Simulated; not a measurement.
**NaCoO2: geometry relaxation**

NaCoO2 (R-3m, 4 atoms in the cell), computed with DFT PBE, scalar-relativistic, plane waves, PAW, no spin polarisation.

The structure derives from a Materials Project entry. It belongs to a series of runs on one base structure; here: structure listed in a database for this formula (R-3m, No. 166). Figures and captions count atoms from 1; the log counts them from 0 in places.

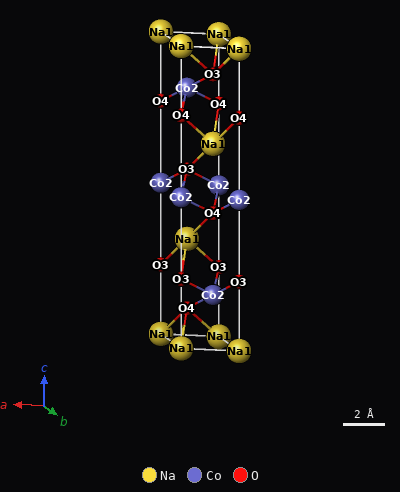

The structure as given in the input (ball-and-stick view of the cell 3 times as large as that of the calculation, set on its symmetry axes, seen at an oblique angle; atoms are numbered from 1 in the order of the input). An atom can appear more than once, as a periodic image.

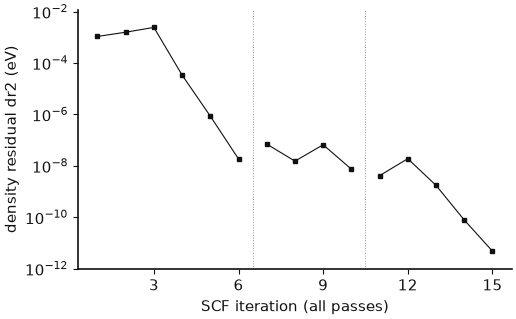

Convergence of the self-consistent field: density residual dr2 against the SCF iteration. The dotted lines part the SCF passes of the relaxation: geometry steps, rejected trials and re-solves on a re-selected basis. The passes take 6, 4 and 5 iterations.

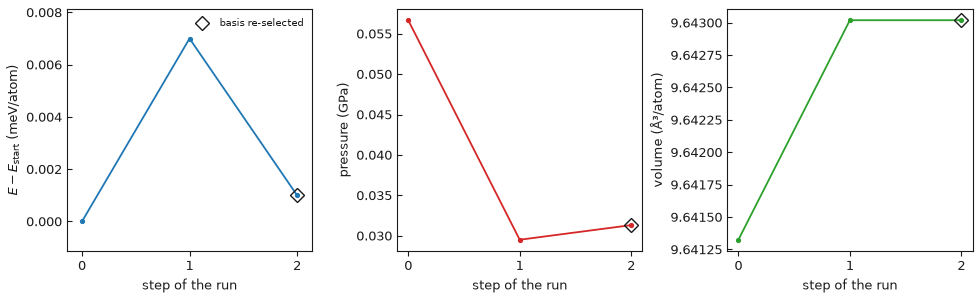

Progress of the relaxation, step by step (the first geometry is step 0 here and step 1 in the log). The atoms keep their places (all moves are under 0.005 Å). The lattice vectors keep their values. The space group stays R-3m (No. 166). After 1 geometry step the energy has risen by next to nothing (0.0 meV per atom). The largest force component goes from 0.0011 to 0.00079 eV/Å. The pressure goes from 0.06 to 0.03 GPa. A last SCF at the same geometry on a re-selected plane-wave basis shifts the energy by next to nothing (0.0 meV per atom).

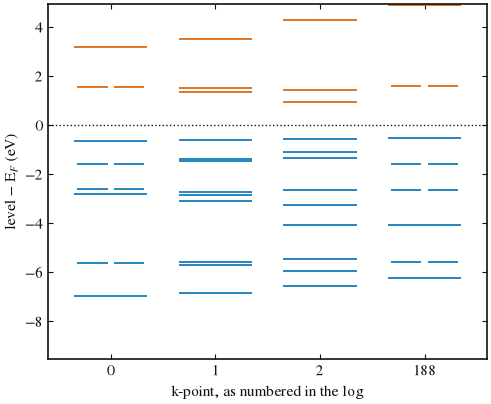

Kohn–Sham levels near the Fermi level (dotted) at the few k-points that the log prints; levels within 0.02 eV of each other stand side by side. Among these points the highest filled and lowest empty levels are 1.47 eV apart; the gap on the full mesh, 0.92 eV, has an edge at a point that isn't printed.

The input that produced these results follows, with the program's output.

The input
```yaml
crystal:
  lattice:
    - [1.4634464377, 0.8449211947, 5.1981963247]
    - [-1.4634464377, 0.8449211947, 5.1981963247]
    - [0.0, -1.6898423895, 5.1981963247]
  atoms:
    - { symbol: Na, position: [0.0, 0.0, 0.0] }
    - { symbol: Co, position: [0.5, 0.5, 0.5] }
    - { symbol: O, position: [0.2293250845, 0.2293250845, 0.2293250845] }
    - { symbol: O, position: [0.7706749155, 0.7706749155, 0.7706749155] }
basis:
  ecutwfc: 420
kpoints:
  mp_grid: { grid: [12, 12, 12] }
hamiltonian:
  xc: pbe
scf:
  occupations: { method: gaussian, width: 0.02 }
output:
  forces: true
  stress: true
  eigenvalues: true
relax:
  adjacent_minimum: "off"
  f_tol: 0.01
  max_steps: 80
  cell: { stress_tol: 0.05 }
```

Launch command:
```bash
dft run input.yaml --threads 1 --pin off --max-ram 2560MiB --backend cpu --events-out ev --progress --plain --runs-dir out
```

What the program printed
```
basis.fft_grid_basis auto: the FFT boxes are laid along the combinations [[1, 0, -1], [0, 1, -1], [0, 0, 1]] of the cell's own vectors, 2.927, 2.927 and 5.466 Å long. The dense box has 20×20×40 points. Along the cell's own vectors, as sized, it would have 40×40×40, 4.00 times as many. Of the 12 symmetry operations that the crystal satisfies within crystal.symmetry.tolerance (time reversal apart; of a slab, those that keep its plane) the dense box along the cell's own vectors carries 12, and the one as laid loses 8 of those. basis.fft_grid_basis: typed keeps the cell's own vectors: state it where this run's energies or levels are differenced outside the engine with another run's, or held beside a run that keeps those vectors.
Engine: dft, x86_64-unknown-linux-gnu
Pseudopotentials: kind: paw
Pseudopotential: Na, paw, valence charge 9, recommended cutoff 420 eV (normal), Na.paw
Pseudopotential: Co, paw, valence charge 17, recommended cutoff 420 eV (normal), Co.paw
Pseudopotential: O, paw, valence charge 6, recommended cutoff 420 eV (normal), O.paw
Functional definition: PBE
  parameter kappa = 0.804
  parameter beta = 0.06672455060314922
  exchange = pbe_x(kappa = kappa, mu = beta*pi^2/3)
  correlation = pbe_c(beta = beta)
Crystal: 4 atoms, lattice volume = 38.565 Å³
Basis set: ecut = 420 eV, 743 PW (Γ), FFT grids on a1−a3, a2−a3, a3, exchange–correlation on 40×40×80 points (8 copies of the dense FFT grid, shifted against one another)
Bands: 23, of which v1, the nominal top of the filled ones, is band 19 counted from 1 (18 counted from 0)
Symmetry: 12 space group operations
Space group: R-3m (ITA 166), of the structure as read, at distance tolerance 3.4e-5 Å
k-points: 189 of 1728
Non-local potential: Na, projectors of the file, l = 0: 3, l = 1: 2, l = 2: 1
Non-local potential: Co, projectors of the file, l = 0: 3, l = 1: 2, l = 2: 3, l = 3: 1
Non-local potential: O, projectors of the file, l = 0: 2, l = 1: 2, l = 2: 1
PAW form: soft (Blöchl's): semilocal exchange-correlation on the pseudo side does not see the compensation charge
PAW one-centre angular grid: Na, 110 points (default); XC on 64 Gauss nodes
PAW one-centre angular grid: Co, 590 points (default); XC on 64 Gauss nodes
PAW one-centre angular grid: O, 110 points (default); XC on 64 Gauss nodes
Initial density: superposition of atomic densities (neutral atoms: chi_scale 0, normalization atom), corrected by the library's trained network
Initial wavefunctions: pseudopotential atomic-orbital guess
Functional: x = pbe(κ = 0.804, μ = 0.2195149727645171), c = pbe(β = 0.06672455060314922)
SCF iter   1: F=—  HF=-7747.720260 eV  |F-HF|=—  |Δ(HF+E_count)|=         —  Δρ=2.10e-3  dr2=1.08e-3  ethr=1.77e-3  ⟨swp⟩=5.3  Hψ=16801  notcnv=0
preconditioner: auto → none  [insulator: Δε(μ)=0.920 eV  Ē_g=14.479 eV  σ=0.020 eV  W_gap=1.00  n_scr=16 (ndim 8)  ℏωp=31.6 eV  f_vac=0.063  D(μ)=0.00/eV (n_scr^D=0)  ε∞_Penn≈5.8]
SCF iter   2: F=—  HF=-7747.721884 eV  |F-HF|=—  |Δ(HF+E_count)|=   1.62e-3  Δρ=2.37e-3  dr2=1.58e-3  ethr=2.85e-6  ⟨swp⟩=3.1  Hψ=10877  notcnv=0
SCF iter   3: F=—  HF=-7747.722119 eV  |F-HF|=—  |Δ(HF+E_count)|=   2.35e-4  Δρ=2.99e-3  dr2=2.43e-3  ethr=2.85e-6  ⟨swp⟩=2.1  Hψ=6866  notcnv=0
SCF iter   4: F=—  HF=-7747.721876 eV  |F-HF|=—  |Δ(HF+E_count)|=   2.44e-4  Δρ=5.82e-4  dr2=3.39e-5  ethr=2.85e-6  ⟨swp⟩=2.0  Hψ=5296  notcnv=0
SCF iter   5: F=—  HF=-7747.721920 eV  |F-HF|=—  |Δ(HF+E_count)|=   4.48e-5  Δρ=5.91e-5  dr2=8.57e-7  ethr=8.91e-8  ⟨swp⟩=2.0  Hψ=7938  notcnv=0
SCF iter   6: F=-7747.721921 eV  HF=-7747.721921 eV  |F-HF|=3.01e-8  |Δ(HF+E_count)|=   4.21e-7  Δρ=1.24e-5  dr2=1.85e-8  ethr=2.63e-10  ⟨swp⟩=3.0  Hψ=17851  notcnv=0
SCF 1 converged in 6 iterations: F = -7747.721921 eV  dr2 = 1.85e-8
  greatest PAW one-centre occupation: 1.000 electrons in one spin orbital (limit 2), on the Co atom at site 1 (counted from 0), in its partial waves of l = 0
relax step   1: F+E_penalty+E_count = -7747.72192091 eV  Δ(F+E_penalty+E_count) = +0.000e0 eV  max|allowed force component| = 1.111e-3 eV/Å  Δτ_max = 0.0000 Å  P = +0.057 GPa  Ω = 38.565 Å³  (6 SCF iters, dr2 threshold 1.00e-7 eV, accepted)
Crystal: 4 atoms, lattice volume = 38.572 Å³
Initial density: handed on by an earlier stage of this run
Initial wavefunctions: those handed on with the density
iter 1 solved again at ethr=2.08e-10 eV; its pass at ethr=3.10e-3 eV (dr2=7.92e-8 eV) is discarded
SCF iter   1: F=—  HF=-7747.721906 eV  |F-HF|=—  |Δ(HF+E_count)|=         —  Δρ=2.19e-5  dr2=7.03e-8  ethr=2.08e-10  ⟨swp⟩=2.0  Hψ=21156  notcnv=0
preconditioner: auto → none  [insulator: Δε(μ)=0.917 eV  Ē_g=14.477 eV  σ=0.020 eV  W_gap=1.00  n_scr=16 (ndim 8)  ℏωp=31.6 eV  f_vac=0.063  D(μ)=0.00/eV (n_scr^D=0)  ε∞_Penn≈5.8]
SCF iter   2: F=—  HF=-7747.721893 eV  |F-HF|=—  |Δ(HF+E_count)|=   1.24e-5  Δρ=9.52e-6  dr2=1.52e-8  ethr=1.85e-10  ⟨swp⟩=2.0  Hψ=7182  notcnv=0
SCF iter   3: F=—  HF=-7747.721893 eV  |F-HF|=—  |Δ(HF+E_count)|=   2.45e-8  Δρ=1.49e-5  dr2=6.60e-8  ethr=2.28e-11  ⟨swp⟩=5.0  Hψ=14977  notcnv=0  recentre
SCF iter   4: F=-7747.721893 eV  HF=-7747.721893 eV  |F-HF|=5.49e-9  |Δ(HF+E_count)|=   7.23e-9  Δρ=4.96e-6  dr2=7.42e-9  ethr=2.28e-11  ⟨swp⟩=3.0  Hψ=17393  notcnv=0
SCF 2 converged in 4 iterations: F = -7747.721893 eV  dr2 = 7.42e-9
relax step   2: F+E_penalty+E_count = -7747.72189345 eV  Δ(F+E_penalty+E_count) = +2.746e-5 eV  max|allowed force component| = 7.703e-4 eV/Å  Δτ_max = 0.0001 Å  P = +0.030 GPa  Ω = 38.572 Å³  energy of the carried Pulay correction = -2.917e-5 eV  (4 SCF iters, dr2 threshold 8.66e-9 eV, accepted)
Initial wavefunctions: pseudopotential atomic-orbital guess (no wavefunctions were taken with the density)
iter 1 solved again at ethr=5.65e-8 eV; its pass at ethr=3.10e-3 eV (dr2=2.15e-5 eV) is discarded
SCF iter   1: F=—  HF=-7747.721928 eV  |F-HF|=—  |Δ(HF+E_count)|=         —  Δρ=4.42e-6  dr2=4.14e-9  ethr=5.65e-8  ⟨swp⟩=3.1  Hψ=29579  notcnv=0
eigensolver tolerance schedule: the retry pair's looser diagonalisation over-reported the residual by 5180.82 of it (diagonalisation noise at 0.10 of the residual, at the tolerance the schedule requests for it); recorded, not acted on — ethr = c·dr2/N_el stays at c = 1.0e-1
SCF iter   2: F=—  HF=-7747.721917 eV  |F-HF|=—  |Δ(HF+E_count)|=   1.02e-5  Δρ=8.27e-6  dr2=1.89e-8  ethr=1.09e-11  ⟨swp⟩=3.0  Hψ=9667  notcnv=0
SCF iter   3: F=—  HF=-7747.721917 eV  |F-HF|=—  |Δ(HF+E_count)|=   2.15e-9  Δρ=2.45e-6  dr2=1.74e-9  ethr=1.09e-11  ⟨swp⟩=2.1  Hψ=7804  notcnv=0
SCF iter   4: F=—  HF=-7747.721917 eV  |F-HF|=—  |Δ(HF+E_count)|=  7.37e-11  Δρ=6.57e-7  dr2=7.84e-11  ethr=4.57e-12  ⟨swp⟩=1.1  Hψ=4360  notcnv=0
SCF iter   5: F=-7747.721917 eV  HF=-7747.721917 eV  |F-HF|=9.09e-13  |Δ(HF+E_count)|=  7.91e-11  Δρ=1.27e-7  dr2=4.80e-12  ethr=1.00e-12  ⟨swp⟩=4.0  Hψ=14370  notcnv=0
SCF 3 converged in 5 iterations: F = -7747.721917 eV  dr2 = 4.80e-12
relax step   3: F+E_penalty+E_count = -7747.72191740 eV  Δ(F+E_penalty+E_count) = -2.394e-5 eV  max|allowed force component| = 7.911e-4 eV/Å  Δτ_max = 0.0000 Å  P = +0.031 GPa  Ω = 38.572 Å³  stress off target by 3.22e-2 GPa  SCF on the basis re-selected at this cell (its energy is not comparable with the rows above)  (5 SCF iters)
basis re-selected at this cell: Δ(F+E_penalty+E_count) = -2.394e-5 eV, ΔP = +0.002 GPa vs the last step (what re-selecting the basis moved, of the pressure what is left beyond the Pulay correction that the steps carried, after the strain that the cell walked since its last selection, with what the two solves' SCF thresholds leave and, on support functions, any second-order correction that the steps lacked; it is no measure of the basis error at this ecutwfc). This SCF's stress stands 3.22e-2 GPa from its target on what of the cell is left free (relax.cell.stress_tol is 5.00e-2 GPa) and its largest allowed force component is 7.91e-4 eV/Å (relax.f_tol is 1.00e-2 eV/Å): within both
SCF converged after 5 iterations
Free energy (F): -7747.721917 eV
Harris-Foulkes:  -7747.721917 eV  (|F-HF|=9.09e-13)
Internal energy: -7747.721917 eV  (E = F + TS)
E sigma→0 (E₀):  -7747.721917 eV
Fermi energy:    10.974484 eV
--- Per-component energies (eV) ---
  E_band       = -514.390580
  E_kinetic    = 921.825537
  E_local      = -5485.424132  (includes V_loc(G=0)·N_el)
  E_nonlocal   = 665.763336
  E_hartree    = 2209.668727
  E_xc         = -345.464588
  E_vxc        = -443.547444  (∫ρ·V_xc dr)
  E_paw        = -2090.856159  (= ΣΔE_a)
  E_vpaw       = -592.350253  (= ΣTr[D̂ρ^β])
  E_aug_tail   = 0.004938  (compensation charges beyond the density's cutoff)
  E_ewald      = -3623.239576
  E_smearing   = -0.000000  (= −TS)
  E_closure    = -0.000000  (closes the sum)
  Σ components = -7747.721917   (vs F -7747.721917, Δ=0.00e0)
--- Forces (eV/Å), atoms counted from 1 ---
  atom   1  Na     0.00000000     0.00000000     0.00000000
  atom   2  Co    -0.00000000     0.00000000     0.00000000
  atom   3  O      0.00000000    -0.00000000     0.00079106
  atom   4  O     -0.00000000     0.00000000    -0.00079106
  max |Σ_I F_I| component: 6.94e-18 eV/Å
--- Stress (GPa, compression-positive) ---
        0.032189       0.000000       0.000000
        0.000000       0.032189       0.000000
        0.000000       0.000000       0.029565
  P = ⅓ Tr σ = 0.0313 GPa (0.313 kbar)
--- Band table (eV; the first three rows and the last of 189) ---
  k-point 0: bands = ["-84.5204", "-47.8353", "-47.8353", "-47.6829", "-40.8113", "-12.7916", "-12.6332", "-12.6332", "-9.2679", "-7.4162", "4.0038", "5.3454", "5.3454", "8.1416", "8.3586", "8.3586", "9.3665", "9.3665", "10.3328", "12.5086", "12.5086", "14.1443", "18.3884"]
  k-point 1: bands = ["-84.5201", "-47.8386", "-47.8361", "-47.6824", "-40.8092", "-12.7834", "-12.6566", "-12.6374", "-9.1875", "-7.4230", "4.1110", "5.2411", "5.3861", "7.8500", "8.1245", "8.2205", "9.5086", "9.5625", "10.3577", "12.3162", "12.4659", "14.4569", "18.6764"]
  k-point 2: bands = ["-84.5193", "-47.8475", "-47.8382", "-47.6810", "-40.8034", "-12.7609", "-12.7185", "-12.6487", "-8.9636", "-7.4409", "4.4021", "5.0176", "5.4975", "6.8689", "7.7069", "8.3229", "9.6363", "9.8548", "10.3958", "11.8982", "12.3764", "15.2474", "19.2996"]
  k-point 188: bands = ["-84.5204", "-47.8353", "-47.8353", "-47.6829", "-40.8113", "-12.8244", "-12.6333", "-12.6333", "-9.0339", "-7.6682", "4.7254", "5.3663", "5.3663", "6.8894", "8.3039", "8.3039", "9.3700", "9.3700", "10.4314", "12.5482", "12.5482", "15.8773", "17.2507"]
--- Relaxed structure (2 steps of the walk, 2 accepted, 1 SCFs on fresh bases) ---
  F+E_penalty+E_count = -7747.72191740 eV   max|allowed force component| = 7.911e-4 eV/Å   (the final SCF, on the basis selected at the relaxed cell)
  cell:  # Å, volume = 38.5721 Å³
    - [1.4635278489602908, 0.8449681975470701, 5.198528661970411]
    - [-1.4635278489602908, 0.8449681975470701, 5.198528661970411]
    - [2.045043332975534e-36, -1.6899363951441437, 5.198528661962285]
  atoms:
    - { symbol: Na, position: [-2.172632952800322e-22, -2.1726329528003214e-22, -2.172632952736036e-22] }
    - { symbol: Co, position: [0.5, 0.5, 0.5] }
    - { symbol: O, position: [0.2293214991116655, 0.2293214991116655, 0.2293214991116655] }
    - { symbol: O, position: [0.7706785008883347, 0.7706785008883347, 0.7706785008883345] }
```

Trajectory as extended XYZ (Å, eV, eV/Å), 3 frames, from step=1 to step=3
```
4
Lattice="1.4634 0.8449 5.1982 -1.4634 0.8449 5.1982 0.0000 -1.6898 5.1982" Properties=species:S:1:pos:R:3:forces:R:3 step=1 energy=-7747.72192 pressure_GPa=0.06
Na    0.0000    0.0000    0.0000    0.0000   0.0000   0.0000
Co    0.0000    0.0000    7.7973    0.0000   0.0000   0.0000
O     0.0000    0.0000    3.5762    0.0000   0.0000   0.0011
O     0.0000    0.0000   12.0184    0.0000   0.0000  -0.0011
4
Lattice="1.4635 0.8450 5.1985 -1.4635 0.8450 5.1985 0.0000 -1.6899 5.1985" Properties=species:S:1:pos:R:3:forces:R:3 step=2 energy=-7747.72189 pressure_GPa=0.03
Na    0.0000    0.0000    0.0000    0.0000   0.0000   0.0000
Co    0.0000    0.0000    7.7978    0.0000   0.0000   0.0000
O     0.0000    0.0000    3.5764    0.0000   0.0000   0.0008
O     0.0000    0.0000   12.0192    0.0000   0.0000  -0.0008
4
Lattice="1.4635 0.8450 5.1985 -1.4635 0.8450 5.1985 0.0000 -1.6899 5.1985" Properties=species:S:1:pos:R:3:forces:R:3 step=3 energy=-7747.72192 pressure_GPa=0.03
Na    0.0000    0.0000    0.0000    0.0000   0.0000   0.0000
Co    0.0000    0.0000    7.7978    0.0000   0.0000   0.0000
O     0.0000    0.0000    3.5764    0.0000   0.0000   0.0008
O     0.0000    0.0000   12.0192    0.0000   0.0000  -0.0008
```

Results in brief

| quantity | value |
| --- | --- |
| outcome | converged |
| space group (tolerance 0.01 Å) | R-3m (166) |
| electrons treated | 38 |
| free energy | −7747.7219 eV |
| Fermi energy | 10.974 eV |
| gap on the k-point mesh | 0.92 eV |
| pressure | 0.03 GPa |
| final volume | 38.57 Å³ |
| largest force (length of the vector) at the end | 0.001 eV/Å |
| final cell | a = 5.466 Å, b = 5.466 Å, c = 5.466 Å, α = 31.06°, β = 31.06°, γ = 31.06° |
| hardware | 1 thread of Oxide Virtual Turin-like (Zen 5), 32 GiB of memory available, shared host |
| wall time | 18 s |
| peak memory | 0.48 GiB |
